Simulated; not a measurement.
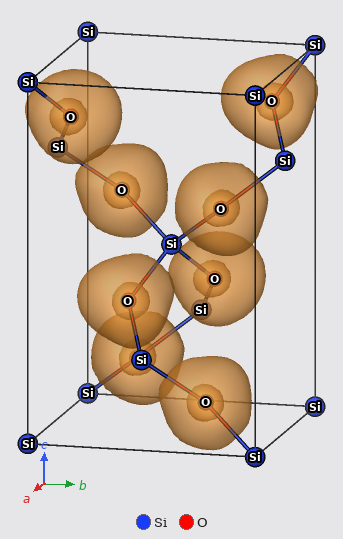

*SiO2. Isosurface of the electron localisation function at 0.7 (orange), seen slightly off an axis. Only the valence region is drawn (cores and ρ < 0.01 e/Å³ removed). Sticks mark near contacts.*

Space group I-42d.

The calculation used an electronic-structure code, DFT r2SCAN, scalar-relativistic, plane waves, PAW.

In a PAW calculation such maps are meaningful between the atoms, not at the nuclei.

Input

```
crystal:
  lattice:
    - [-2.37405, 2.37405, 3.744]
    - [2.37405, -2.37405, 3.744]
    - [2.37405, 2.37405, -3.744]
  atoms:
    - { symbol: Si, position: [0.0, 0.0, 0.0] }
    - { symbol: Si, position: [0.75, 0.25, 0.5] }
    - { symbol: O, position: [0.99838, 0.625, 0.87338] }
    - { symbol: O, position: [0.375, 0.24838, 0.37338] }
    - { symbol: O, position: [0.75162, 0.125, 0.12662] }
    - { symbol: O, position: [0.875, 0.00162, 0.62662] }
basis:
  ecutwfc: 500
kpoints:
  mp_grid: { grid: [8, 8, 8] }
hamiltonian:
  xc: r2scan
scf:
  occupations: { method: gaussian, width: 0.02 }
output:
  forces: true
  stress: true
  eigenvalues: true
  populations: true
  write_density: true
  write_potential: true
  elf: true
  volumetric_format: npy
```

Run with:

```sh
dft run input.yaml --threads 1 --pin off --max-ram 2560MiB --backend cpu --events-out ev --progress --plain --runs-dir out
```

Below, planes, directions and counts refer to the conventional cell (a = 4.75 Å, b = 4.75 Å, c = 7.49 Å, α = 90.00°, β = 90.00°, γ = 90.00°).

Describe the localisation domains.

Answer. The ELF exceeds this value in eight regions on O in which the atom's valence shell and bonds are merged, counted in one cell of 12 atoms. Regions shared between cells count once.

Values along some short contacts:
Si–O (1.62 Å): the ELF peaks at about 0.85 between the atoms (a polar covalent bond).

Does the calculation give a band gap?

Answer. It is gapped, with a Kohn–Sham gap of 6.7 eV on the k-point mesh, an upper bound to the gap of this method.

A run of the r2SCAN single point behind this (6 atoms in its input) took 24 s (wall time) on one thread of Intel Xeon Platinum 8375C (Ice Lake), with a peak memory of 0.65 GiB. The host was shared, so the time is rough. The program was a development build.
